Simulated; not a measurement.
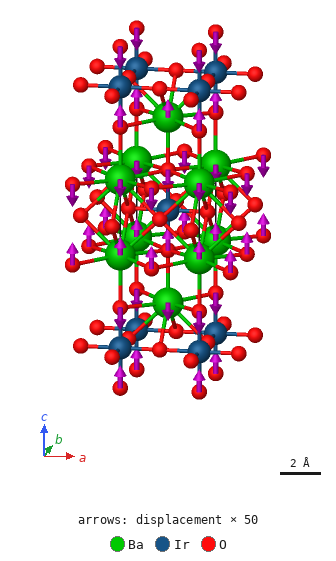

A relaxation of solid Ba2IrO4 (set up in I4/mmm). The starting structure is drawn; purple arrows show the displacements (the part carried along by the change of the cell is left out), magnified 50 times.

A ball-and-stick model of the conventional cell (2 times the calculation's cell), seen slightly off an axis. Lengths and directions refer to the drawn axes.

Case: volume × 1.06, shape and atoms relaxed.

These are results of an electronic-structure code, DFT PBEsol, scalar-relativistic, plane waves, PAW, not measurements.

Input file:
```yaml
crystal:
  lattice:
    - [-2.0276826708, 2.0276826708, 6.7459515569]
    - [2.0276826708, -2.0276826708, 6.7459515569]
    - [2.0276826708, 2.0276826708, -6.7459515569]
  atoms:
    - { symbol: Ba, position: [0.3556626421, 0.3556626421, 0.0] }
    - { symbol: Ba, position: [0.6443373579, 0.6443373579, 0.0] }
    - { symbol: Ir, position: [0.0, 0.0, 0.0] }
    - { symbol: O, position: [0.5, 0.0, 0.5] }
    - { symbol: O, position: [0.1538812048, 0.1538812048, 0.0] }
    - { symbol: O, position: [0.8461187952, 0.8461187952, 0.0] }
    - { symbol: O, position: [0.0, 0.5, 0.5] }
basis:
  ecutwfc: 420
kpoints:
  mp_grid: { grid: [12, 12, 12] }
hamiltonian:
  xc: pbesol
scf:
  occupations: { method: gaussian, width: 0.1 }
output:
  forces: true
  stress: true
  eigenvalues: true
relax:
  adjacent_minimum: "off"
  f_tol: 0.01
  max_steps: 30
  cell: { stress_tol: 0.1, fix: [volume] }
```

Run as
```bash
dft run input.yaml --threads 2 --pin off --max-ram 5120MiB --backend cpu --events-out ev --progress --plain --runs-dir out
```

Q: What happened in the run?

A: The largest moves relative to the cell, 0.024 Å, are those of O5 and O6. O6 goes along +c. Largest moves by element: O 0.024 Å, Ba 0.019 Å. Ir stays in place. The drawn cell changes at constant volume: a = b 4.055 → 4.045 Å (−0.2 %), c 13.492 → 13.559 Å (+0.5 %). Among the contacts that change: Ba1–O5 2.722 → 2.778 Å, Ir3–O5 2.076 → 2.063 Å, Ba1–Ir3 3.466 → 3.455 Å, Ba1–O4 2.811 → 2.801 Å. The space group stays I4/mmm (No. 139). After 3 accepted moves (5 points after the start) the energy has fallen by 7.2 meV per cell of the calculation. The largest force component goes from 0.2 to 0.007 eV/Å. Pressure: −6.96 GPa at the start and −6.23 GPa at the end. The line search rejected the trial step at point 1 of the run, counted from 0. At 1 point the geometry stayed and the basis and grid were re-selected for the new cell (energy shift of 0.1 meV per cell of the calculation at most each time).

Limits of the set-up: an odd number of electrons was run without spin polarisation, which fails if the electron would localise.

Timing: the PBEsol fixed-volume relaxation behind this (7 atoms in its input) needed 2.9 min (wall time) on 2 threads of Arm Neoverse V1, with a peak memory of 0.77 GiB. The host was shared, and the program was a development build.
